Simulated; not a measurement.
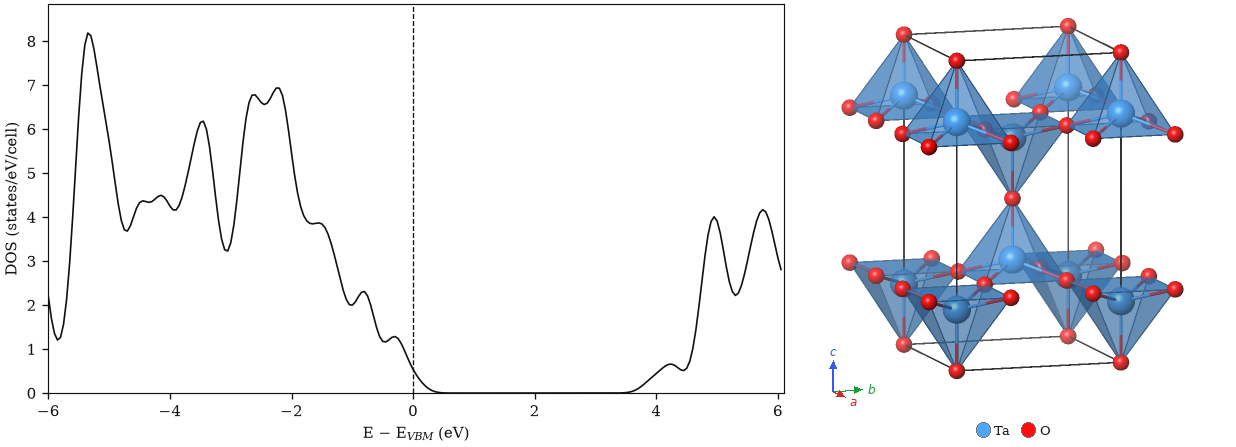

Density of states, beside the structure. Energies are counted from the top of the valence band. The curve is built from the levels of the k mesh with Gaussians 0.4 eV wide, which also blur the band edges.

System: Ta2O5, space group I4/mmm (No. 139), 7 atoms in the cell; a = 6.05 Å, b = 6.05 Å, c = 6.05 Å, α = 128.59°, β = 128.59°, γ = 75.67°.

Method: DFT, PBE0, plane waves, PAW, no spin polarisation, 4×4×4 k mesh, 420 eV cutoff.

Is there a gap at the Fermi level, and how wide?

Answer. There is a gap; over the k points computed it is 3.89 eV (direct among those points).

Spin-orbit coupling is left out, which matters for Ta. The k mesh is coarse, so the curve is spiky and fine features aren't converged.

Time and hardware: the PBE0 single point behind this (7 atoms in its input) took 1.7 min on 4 threads of AMD EPYC 7R43 (Zen 3), with a peak memory of 2 GiB. The host was shared with other jobs. The program was a development build.
